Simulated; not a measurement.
## A series of single points on TiTe2

System: TiTe2 (3 atoms in the cell).
Method: DFT PBE, scalar-relativistic, plane waves, PAW, no spin polarisation.

The 6 runs differ only in the geometry, by a shift of atoms along one path in a fixed cell. The shift s is measured from run 4: Ti1 moves along the Cartesian direction (0.00, −0.79, 0.62). The structure derives from an entry of the Crystallography Open Database.

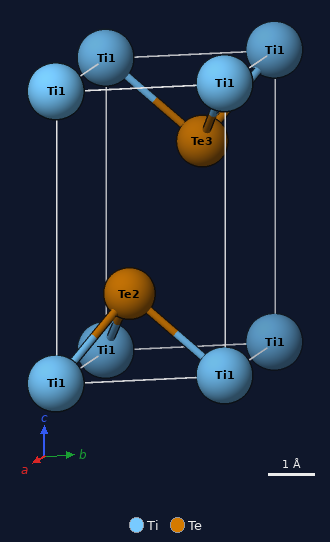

Figure 1. The structure of run 4 (ball-and-stick view of the cell of the calculation, seen slightly off an axis; atoms are numbered from 1 in the order of the input). An atom can appear more than once, as a periodic image.

### Input of run 4
```yaml
crystal:
  lattice:
    - [3.7770008876, 0.0, 0.0]
    - [-1.8885004438, 3.2709787188, 0.0]
    - [0.0, 0.0, 6.498]
  atoms:
    - { symbol: Ti, position: [-0.0030087183, -0.0060174365, 0.0023720735] }
    - { symbol: Te, position: [0.6666666667, 0.3333333333, 0.2628] }
    - { symbol: Te, position: [0.3333333333, 0.6666666667, 0.7372] }
basis:
  ecutwfc: 420
kpoints:
  mp_grid: { grid: [12, 12, 8] }
hamiltonian:
  xc: pbe
scf:
  occupations: { method: gaussian, width: 0.15 }
output:
  forces: true
  stress: true
  eigenvalues: true
```

Command:
```bash
dft run input.yaml --threads 1 --pin off --max-ram 2560MiB --backend cpu --events-out ev --progress --plain --runs-dir out
```

Run 3 differs from it as follows:
```diff
-    - { symbol: Ti, position: [-0.0030087183, -0.0060174365, 0.0023720735] }
+    - { symbol: Ti, position: [-0.0015043591, -0.0030087183, 0.0011860367] }
```

### Results, with one run withheld

```csv
run,shift s of Ti1 (Å),"free energy per atom, from the lowest run given (meV)",pressure (GPa),force along the path (eV/Å)
1,−0.1250,10.44,1.17,0.681
2,−0.0750,2.06,0.99,0.330
3,−0.0125,?,?,?
4,0.0000,0.00,0.94,−0.164
5,0.0375,3.61,1.02,−0.415
6,0.0625,7.80,1.11,−0.590
```

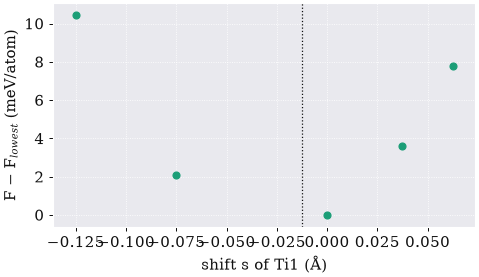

Figure 2. Free energy per atom of the runs given; the dotted line marks run 3.

What should run 3 give?

A cubic polynomial in the coordinate, fitted to the 5 runs given, misses them by at most 0.02 meV per atom. With x = s + 0.0200, it reads F = −0.68585 + 11.246 x + 1112.2 x² − 36.93 x³ (meV per atom). At run 3 it gives −0.54 meV per atom, and the run itself gives −0.51. The slope of the fit gives a force −dF/ds of −0.084 eV/Å along the path (summed over the atoms that move), and the printed forces give −0.082 eV/Å. The fit has its minimum at s = −0.0251 Å.

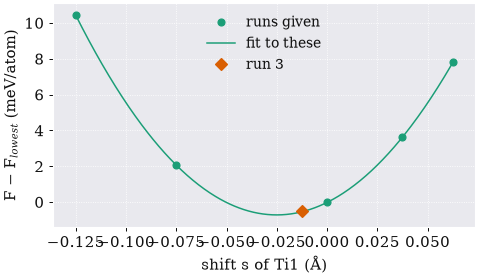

Figure 3. The fit and the withheld run.

### Output, shortened to warnings, some set-up lines, iterations and results (run 3)
```
Basis set: ecut = 420 eV, 1581 PW (Γ), exchange–correlation on 54×54×90 points (8 copies of the dense FFT grid, shifted against one another)
Symmetry: 2 space group operations
k-points: 320 of 1152 (time reversal used)
Initial density: superposition of atomic densities (neutral atoms: chi_scale 0, normalization atom), corrected by the library's trained network
[...]
SCF iter   1: F=—  HF=-16461.679888 eV  |F-HF|=—  |Δ(HF+E_count)|=         —  Δρ=3.09e-3  dr2=1.45e-2  ethr=1.77e-3  ⟨swp⟩=5.3  Hψ=37331  notcnv=0
SCF iter   2: F=—  HF=-16461.680981 eV  |F-HF|=—  |Δ(HF+E_count)|=   1.09e-3  Δρ=3.81e-3  dr2=2.46e-2  ethr=3.29e-5  ⟨swp⟩=2.5  Hψ=17890  notcnv=0
SCF iter   3: F=—  HF=-16461.678398 eV  |F-HF|=—  |Δ(HF+E_count)|=   2.58e-3  Δρ=3.90e-4  dr2=2.65e-4  ethr=3.29e-5  ⟨swp⟩=1.9  Hψ=9471  notcnv=0  defer=9
SCF iter   4: F=—  HF=-16461.678404 eV  |F-HF|=—  |Δ(HF+E_count)|=   5.69e-6  Δρ=1.39e-4  dr2=2.73e-5  ethr=6.02e-7  ⟨swp⟩=2.6  Hψ=13549  notcnv=0  defer=8
SCF iter   5: F=—  HF=-16461.678385 eV  |F-HF|=—  |Δ(HF+E_count)|=   1.92e-5  Δρ=3.62e-5  dr2=2.39e-6  ethr=6.21e-8  ⟨swp⟩=2.0  Hψ=15339  notcnv=0  defer=8
SCF iter   6: F=-16461.678384 eV  HF=-16461.678384 eV  |F-HF|=2.50e-8  |Δ(HF+E_count)|=   2.75e-7  Δρ=9.20e-6  dr2=4.09e-8  ethr=2.27e-10  ⟨swp⟩=5.4  Hψ=45537  notcnv=0
SCF 1 converged in 6 iterations: F = -16461.678384 eV  dr2 = 4.09e-8
SCF converged after 6 iterations
Free energy (F): -16461.678384 eV
Harris-Foulkes:  -16461.678384 eV  (|F-HF|=2.50e-8)
Internal energy: -16461.663347 eV  (E = F + TS)
E sigma→0 (E₀):  -16461.670866 eV
Entropy (-TS):   -0.015037 eV (-5.012 meV/atom)
Fermi energy:    10.289402 eV
--- Per-component energies (eV) ---
  E_band       = -668.399130
  E_kinetic    = 633.189361
  E_local      = -3434.193108  (includes V_loc(G=0)·N_el)
  E_nonlocal   = -611.956538
  E_hartree    = 2003.358231
  E_xc         = -346.541606
  E_vxc        = -330.942940  (∫ρ·V_xc dr)
  E_paw        = -10372.601507  (= ΣΔE_a)
  E_vpaw       = -931.217373  (= ΣTr[D̂ρ^β])
  E_aug_tail   = -0.000223  (compensation charges beyond the density's cutoff)
  E_ewald      = -4332.917957
  E_smearing   = -0.015037  (= −TS)
  E_closure    = 0.000000  (closes the sum)
  Σ components = -16461.678384   (vs F -16461.678384, Δ=0.00e0)
--- Forces (eV/Å), atoms counted from 1 ---
  atom   1  Ti     0.00000000     0.04058634    -0.08083862
  atom   2  Te     0.00000000    -0.02130563     0.07056221
  atom   3  Te     0.00000000    -0.01928105     0.01027320
  max |Σ_I F_I| component: 3.21e-6 eV/Å
--- Stress (GPa, compression-positive) ---
        0.606129       0.000000       0.000000
        0.000000       0.612945      -0.006200
        0.000000      -0.006200       1.575725
  P = ⅓ Tr σ = 0.9316 GPa (9.316 kbar)
```

Run times: 6 timed runs behind this (PBE single point; inputs of 3 atoms) needed 27 to 48 s of wall time each (median 39 s), on one thread of virtual AMD Turin (Zen 5). The hosts were shared, so the times are rough. The program was a development build.
